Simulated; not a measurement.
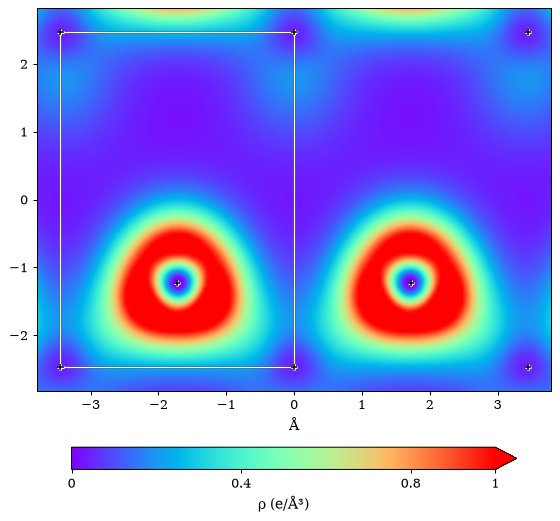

The valence charge density (pseudo) on a plane through atoms (crosses mark nuclei in the plane).

Theory: DFT, r2SCAN, plane waves, PAW.

Candidates:
A. ZrO2, a = 4.95 Å, b = 4.95 Å, c = 4.95 Å, α = 90.00°, β = 90.00°, γ = 90.00°. Space group Fm-3m; started from the measured structure prototype, which need not be the ambient phase; changed on purpose from its base cell (hydrostatic strain -2.7%); computed pressure about 25 GPa in this cell.
B. BN, a = 2.50 Å, b = 2.50 Å, c = 9.55 Å, α = 90.00°, β = 90.00°, γ = 120.00°. Space group R3m; a cell that goes back to a database of computed crystals (as listed there, or changed since), not necessarily the ambient phase; started from the database structure prototype, which need not be the ambient phase; changed on purpose from its base cell (uniaxial z strain -2.1%).
C. BeS, a = 3.44 Å, b = 3.44 Å, c = 4.94 Å, α = 90.00°, β = 90.00°, γ = 90.00°. Space group I-4m2; started from the measured structure prototype, which need not be the ambient phase; changed on purpose from its base cell (uniaxial y strain +1.4%).

Which system is this?

Answer. Candidate C: BeS on the (100) plane of the conventional cell, which holds Be and S. Be–S (2.12 Å): the density is about 0.66 e/Å³ at the midpoint.

Run times: 3 timed runs behind this (r2SCAN single point; inputs of 2 to 3 atoms) needed 0.73 to 1.1 s of wall time each, on 4 threads of AMD EPYC 9R45 (Zen 5) or Intel Xeon Platinum 8488C (Sapphire Rapids). Launch command: `dft run input.yaml --threads 4 --pin off --max-ram 4608MiB --backend cpu --events-out ev --progress --plain --runs-dir out`. The hosts were shared, so the times are rough. The program was a development build.
